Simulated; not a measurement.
**Ga$_{15}$FeP$_{16}$: one change and its effect**

System: Ga$_{15}$FeP$_{16}$ (defect cell, 32 atoms in the cell, total charge −1).
Method of the first run: DFT PBE, scalar-relativistic, plane waves, PAW, spin-polarised.

The structure derives from a Materials Project entry. Text and figures count atoms from 1; the logs count them from 0 in places.

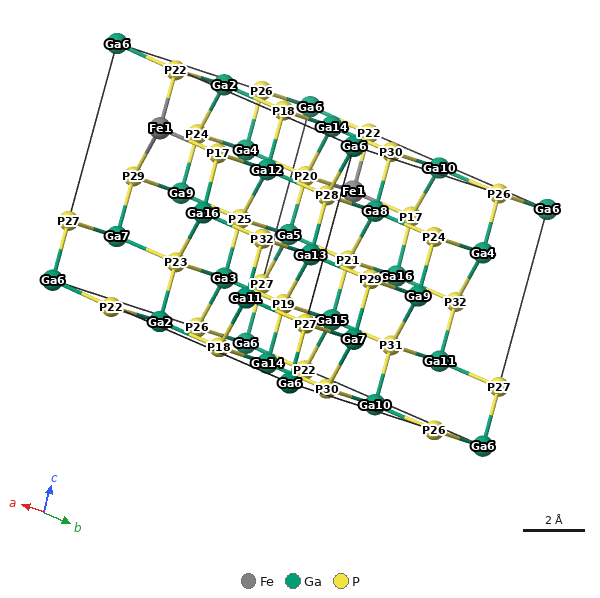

Fig. 1: The structure as given in the input (ball-and-stick view of the cell of the calculation, seen at an oblique angle; atoms are numbered from 1 in the order of the input).

**Input, the first run**
```yaml
crystal:
  lattice:
    - [-5.5051169764, 5.5051169764, -5.5051169764]
    - [5.5051169764, -5.5051169764, -5.5051169764]
    - [-5.5051169764, -5.5051169764, 5.5051169764]
  atoms:
    - { symbol: Fe, position: [0.0, 0.25, 0.75], spin: 4.0 }
    - { symbol: Ga, position: [0.7509952636, 0.25, 0.9998775973] }
    - { symbol: Ga, position: [0.5, 0.25, 0.25] }
    - { symbol: Ga, position: [0.2498775973, 0.0009952636, 0.75] }
    - { symbol: Ga, position: [0.2498775973, 0.25, 0.5009952636] }
    - { symbol: Ga, position: [1.0, 1.0009952636, 0.9998775973] }
    - { symbol: Ga, position: [0.7501224027, 0.0001224027, 0.2511176663] }
    - { symbol: Ga, position: [0.5, 0.75, 0.75] }
    - { symbol: Ga, position: [0.5011176663, 0.0001224027, 0.5001224027] }
    - { symbol: Ga, position: [0.2490047364, 0.7488823337, 0.9990047364] }
    - { symbol: Ga, position: [0.0, 0.75, 0.25] }
    - { symbol: Ga, position: [0.7509952636, 0.4998775973, 0.75] }
    - { symbol: Ga, position: [0.7501224027, 0.7511176663, 0.5001224027] }
    - { symbol: Ga, position: [0.4988823337, 0.4990047364, 0.9990047364] }
    - { symbol: Ga, position: [0.2490047364, 0.4990047364, 0.2488823337] }
    - { symbol: Ga, position: [0.0, 0.4998775973, 0.5009952636] }
    - { symbol: P, position: [0.0, 0.4946517747, 0.75] }
    - { symbol: P, position: [0.7499887901, 0.499828237, -0.000171763] }
    - { symbol: P, position: [0.4998394469, 0.5000112099, 0.2498394469] }
    - { symbol: P, position: [0.2446517747, 0.25, 0.75] }
    - { symbol: P, position: [0.249828237, 0.499828237, 0.4999887901] }
    - { symbol: P, position: [0.0, 0.25, -0.0053482253] }
    - { symbol: P, position: [0.750171763, 0.25, 0.2501605531] }
    - { symbol: P, position: [0.5001605531, 0.000171763, 0.75] }
    - { symbol: P, position: [0.5001605531, 0.25, 0.500171763] }
    - { symbol: P, position: [0.249828237, -1.12099e-05, -0.000171763] }
    - { symbol: P, position: [0.0, 0.000171763, 0.2501605531] }
    - { symbol: P, position: [0.750171763, 0.7501605531, 0.75] }
    - { symbol: P, position: [0.7553482253, 0.0053482253, 0.5053482253] }
    - { symbol: P, position: [0.4998394469, 0.7498394469, 1.12099e-05] }
    - { symbol: P, position: [0.2500112099, 0.7498394469, 0.2498394469] }
    - { symbol: P, position: [0.0, 0.7501605531, 0.500171763] }
  host:
    lattice:
      - [0.0, 2.7525584882, 2.7525584882]
      - [2.7525584882, 0.0, 2.7525584882]
      - [2.7525584882, 2.7525584882, 0.0]
    atoms:
      - { symbol: Ga, position: [0.0, 0.0, 0.0] }
      - { symbol: P, position: [0.25, 0.25, 0.25] }
total_charge: -1
basis:
  ecutwfc: 420
  xc_grid: 2
kpoints:
  mp_grid: { grid: [2, 2, 2], shift: [0.5, 0.5, 0.5] }
hamiltonian:
  xc: pbe
scf:
  occupations: { method: gaussian, width: 0.01 }
output:
  forces: true
  stress: false
  eigenvalues: true
  populations: true
  charged_corrections:
    defect_position: [0.0, 0.25, 0.75]
    epsilon: [[12.8535, 0.0, 0.0], [0.0, 12.8535, 0.0], [0.0, 0.0, 12.8535]]
  write_density: true
  write_potential: true
  elf: true
  volumetric_format: npy
magnetization:
  spin_polarized: true
relax:
  adjacent_minimum: "off"
  f_tol: 0.025
  max_steps: 45
```

Command:
```bash
dft run input.yaml --threads 4 --pin off --max-ram 10240MiB --backend cpu --events-out ev --progress --plain --runs-dir out
```

Hardware: 4 threads of Intel Xeon @ 2.50GHz (Skylake/Cascade Lake), 192 GiB of memory available, shared host.

**Output, shortened to warnings, some set-up lines, iterations and results (the first run)**
```
Basis set: ecut = 420 eV, 13067 PW (Γ), exchange–correlation on 128×128×128 points (8 copies of the dense FFT grid, shifted against one another)
Symmetry: 24 space group operations
k-points: 2 of 8 (time reversal used)
Initial density: superposition of atomic densities (chi_scale 0.1, normalization cell)
[...]
SCF iter   1: F=—  HF=-73325.985428 eV  |F-HF|=—  |Δ(HF+E_count)|=         —  Δρ=2.45e-2 (↑2.45e-2 ↓2.30e-2)  dr2=1.87e1  dr2_m=1.27e-1  M=4.000 μB ∫|m|=4.079 μB  β_m=0.30  …
SCF iter   2: F=—  HF=-73322.489062 eV  |F-HF|=—  |Δ(HF+E_count)|=    3.50e0  Δρ=1.65e-2 (↑1.62e-2 ↓1.65e-2)  dr2=7.77e0  dr2_m=1.04e-1  M=4.000 μB ∫|m|=4.051 μB  β_m=0.51  …
SCF iter   3: F=—  HF=-73321.511154 eV  |F-HF|=—  |Δ(HF+E_count)|=   9.78e-1  Δρ=9.69e-3 (↑9.69e-3 ↓5.54e-3)  dr2=9.58e-1  dr2_m=9.91e-2  M=4.000 μB ∫|m|=4.063 μB  β_m=0.52  …
SCF iter   4: F=—  HF=-73321.409979 eV  |F-HF|=—  |Δ(HF+E_count)|=   1.01e-1  Δρ=5.23e-3 (↑1.92e-3 ↓5.23e-3)  dr2=3.31e-1  dr2_m=3.36e-2  M=4.000 μB ∫|m|=4.043 μB  β_m=0.60  …
SCF iter   5: F=—  HF=-73321.480421 eV  |F-HF|=—  |Δ(HF+E_count)|=   7.04e-2  Δρ=3.04e-3 (↑3.04e-3 ↓1.20e-3)  dr2=6.12e-2  dr2_m=1.28e-2  M=4.000 μB ∫|m|=4.052 μB  β_m=0.58  …
[... 25 lines ...]
SCF iter   7: F=—  HF=-73321.512325 eV  |F-HF|=—  |Δ(HF+E_count)|=   2.73e-8  Δρ=2.43e-6 (↑2.43e-6 ↓1.87e-6)  dr2=8.07e-8  dr2_m=1.43e-9  M=4.000 μB ∫|m|=4.048 μB  β_m=0.68  …
SCF iter   8: F=—  HF=-73321.512325 eV  |F-HF|=—  |Δ(HF+E_count)|=   6.08e-8  Δρ=4.00e-7 (↑3.17e-7 ↓4.00e-7)  dr2=4.13e-9  dr2_m=6.51e-11  M=4.000 μB ∫|m|=4.048 μB  β_m=0.79  …
SCF iter   9: F=-73321.512325 eV  HF=-73321.512325 eV  |F-HF|=5.82e-11  |Δ(HF+E_count)|=   2.97e-9  Δρ=1.72e-7 (↑1.72e-7 ↓1.36e-7)  dr2=6.42e-10  dr2_m=1.16e-11  M=4.000 μB …
SCF 3 converged in 9 iterations: F = -73321.512325 eV  dr2 = 6.42e-10
relax step   3: F+E_penalty+E_count = -73321.51232498 eV  Δ(F+E_penalty+E_count) = -2.621e-3 eV  max|allowed force component| = 5.596e-3 eV/Å  Δτ_max = 0.0066 Å  (9 SCF …
SCF converged after 9 iterations
Magnetization: 4.0000 μB (148.0000 up, 144.0000 down)
Absolute magnetization: 4.0494 μB (∫|ρ↑−ρ↓|, with the PAW one-centre terms)
Spin contamination: 0.0660 ħ² per cell (⟨S²⟩ above its minimum at these occupations)
Per-site moments (μB) at R_I (Å): [(2.823099778654072, 0.95432896071926), (0.007608309848781811, 0.9801937751735234), (0.004434824834671238, 0.9839089378429224), (0.007608309848782151, 0.9801937751735222), (0.007608309848781678, 0.9801937751735222), (0.007608309848781574, 0.9801937751735231), …
Free energy (F): -73321.512325 eV
Harris-Foulkes:  -73321.512325 eV  (|F-HF|=5.82e-11)
Internal energy: -73321.510164 eV  (E = F + TS)
E sigma→0 (E₀):  -73321.511244 eV
Entropy (-TS):   -0.002161 eV (-0.068 meV/atom)
Fermi energy:    7.199732 eV
--- Per-component energies (eV) ---
  E_band       = -1338.242683
  E_kinetic    = 3207.011734
  E_local      = -36747.278697  (includes V_loc(G=0)·N_el)
  E_nonlocal   = 7140.480300
  E_hartree    = 16827.674923
  E_xc         = -2140.871172
  E_vxc        = -1997.263234  (∫ρ·V_xc dr)
  E_paw        = -40314.428380  (= ΣΔE_a)
  E_vpaw       = -6596.540831  (= ΣTr[D̂ρ^β])
  E_aug_tail   = -0.000411  (compensation charges beyond the density's cutoff)
  E_ewald      = -21294.098461
  E_smearing   = -0.002161  (= −TS)
  E_closure    = 0.000000  (closes the sum)
  E_deformation_potential = -13.105195  (in the stress; not in F)
  Σ components = -73321.512325   (vs F -73321.512325, Δ=0.00e0)
--- Forces (eV/Å), atoms counted from 1 ---
  atom   1  Fe     0.00000000     0.00000000    -0.00000000
[...]
```

The second run used a changed input.

**The two runs side by side**

| quantity | the first run | the second run |
| --- | --- | --- |
| outcome | converged | converged |
| free energy per atom (eV) | −2291.2973 | −2291.7237 |
| gap on the mesh (eV) | 0.00 | 0.00 |
| net moment of the cell (μB) | 4.00 | 4.00 |
| absolute moment of the cell (μB) | 4.05 | 4.08 |
| largest force (eV/Å) | 0.007 | 0.003 |
| SCF iterations | 29 | 28 |
| irreducible k-points | 2 | 2 |
| wall time (shared host) | 2.5 min | 2.4 min |

Which change of the input explains these differences?

The change (lines with − go, lines with + come):
```diff
-total_charge: -1
+total_charge: 1
```

The total energies belong to different systems, so their difference says nothing on which is more stable or more accurate. A charged cell is computed with a uniform neutralising background, so its energy and pressure depend on the cell and aren't those of a real crystal. The SCF takes 28 iterations over all geometry steps against 29.

**Output, shortened to warnings, some set-up lines, iterations and results (the second run)**
```
Basis set: ecut = 420 eV, 13067 PW (Γ), exchange–correlation on 128×128×128 points (8 copies of the dense FFT grid, shifted against one another)
Symmetry: 24 space group operations
k-points: 2 of 8 (time reversal used)
Initial density: superposition of atomic densities (chi_scale 0.1, normalization cell)
[...]
SCF iter   1: F=—  HF=-73338.065583 eV  |F-HF|=—  |Δ(HF+E_count)|=         —  Δρ=2.31e-2 (↑2.26e-2 ↓2.31e-2)  dr2=1.33e1  dr2_m=5.51e-2  M=4.000 μB ∫|m|=4.183 μB  β_m=0.30  …
SCF iter   2: F=—  HF=-73336.060187 eV  |F-HF|=—  |Δ(HF+E_count)|=    2.01e0  Δρ=1.69e-2 (↑1.62e-2 ↓1.69e-2)  dr2=6.36e0  dr2_m=5.35e-2  M=4.000 μB ∫|m|=4.147 μB  β_m=0.61  …
SCF iter   3: F=—  HF=-73335.259977 eV  |F-HF|=—  |Δ(HF+E_count)|=   8.00e-1  Δρ=1.04e-2 (↑1.04e-2 ↓4.50e-3)  dr2=1.06e0  dr2_m=7.70e-2  M=4.000 μB ∫|m|=4.150 μB  β_m=0.55  …
SCF iter   4: F=—  HF=-73335.060228 eV  |F-HF|=—  |Δ(HF+E_count)|=   2.00e-1  Δρ=4.97e-3 (↑1.66e-3 ↓4.97e-3)  dr2=2.98e-1  dr2_m=3.12e-2  M=4.000 μB ∫|m|=4.099 μB  β_m=0.63  …
SCF iter   5: F=—  HF=-73335.129896 eV  |F-HF|=—  |Δ(HF+E_count)|=         —  Δρ=2.06e-3 (↑2.06e-3 ↓1.50e-3)  dr2=2.76e-2  dr2_m=1.39e-2  M=4.000 μB ∫|m|=4.091 μB  β_m=0.63  …
[... 24 lines ...]
SCF iter   7: F=—  HF=-73335.158973 eV  |F-HF|=—  |Δ(HF+E_count)|=   8.45e-7  Δρ=4.38e-6 (↑4.38e-6 ↓3.45e-6)  dr2=3.29e-7  dr2_m=3.15e-9  M=4.000 μB ∫|m|=4.079 μB  β_m=0.75  …
SCF iter   8: F=—  HF=-73335.158973 eV  |F-HF|=—  |Δ(HF+E_count)|=   1.05e-7  Δρ=9.14e-7 (↑9.14e-7 ↓8.68e-7)  dr2=2.23e-8  dr2_m=3.13e-10  M=4.000 μB ∫|m|=4.079 μB  β_m=0.69  …
SCF iter   9: F=-73335.158973 eV  HF=-73335.158973 eV  |F-HF|=1.82e-9  |Δ(HF+E_count)|=   1.47e-9  Δρ=5.34e-7 (↑1.86e-7 ↓5.34e-7)  dr2=3.68e-9  dr2_m=3.63e-10  M=4.000 μB …
SCF 3 converged in 9 iterations: F = -73335.158973 eV  dr2 = 3.68e-9
relax step   3: F+E_penalty+E_count = -73335.15897300 eV  Δ(F+E_penalty+E_count) = -6.676e-3 eV  max|allowed force component| = 2.198e-3 eV/Å  Δτ_max = 0.0152 Å  (9 SCF …
SCF converged after 9 iterations
Magnetization: 4.0000 μB (147.0000 up, 143.0000 down)
Absolute magnetization: 4.0777 μB (∫|ρ↑−ρ↓|, with the PAW one-centre terms)
Spin contamination: 0.2271 ħ² per cell (⟨S²⟩ above its minimum at these occupations)
Per-site moments (μB) at R_I (Å): [(2.880947568083363, 0.9511138933858437), (0.01004438703350756, 0.9802432456244148), (0.005047954548183954, 0.9845179137420728), (0.010044387033507638, 0.9802432456244152), (0.01004438703350754, 0.9802432456244152), (0.010044387033507724, 0.980243245624415), …
Free energy (F): -73335.158973 eV
Harris-Foulkes:  -73335.158973 eV  (|F-HF|=1.82e-9)
Internal energy: -73335.156323 eV  (E = F + TS)
E sigma→0 (E₀):  -73335.157648 eV
Entropy (-TS):   -0.002650 eV (-0.083 meV/atom)
Fermi energy:    6.520666 eV
--- Per-component energies (eV) ---
  E_band       = -1364.584974
  E_kinetic    = 3178.259187
  E_local      = -36721.195349  (includes V_loc(G=0)·N_el)
  E_nonlocal   = 7134.661099
  E_hartree    = 16805.491748
  E_xc         = -2119.554150
  E_vxc        = -1969.597623  (∫ρ·V_xc dr)
  E_paw        = -40314.264839  (= ΣΔE_a)
  E_vpaw       = -6597.698519  (= ΣTr[D̂ρ^β])
  E_aug_tail   = -0.000379  (compensation charges beyond the density's cutoff)
  E_ewald      = -21298.553639
  E_smearing   = -0.002650  (= −TS)
  E_closure    = -0.000000  (closes the sum)
  E_deformation_potential = 13.105195  (in the stress; not in F)
  Σ components = -73335.158973   (vs F -73335.158973, Δ=0.00e0)
--- Forces (eV/Å), atoms counted from 1 ---
  atom   1  Fe     0.00000000     0.00000000     0.00000000
[...]
```
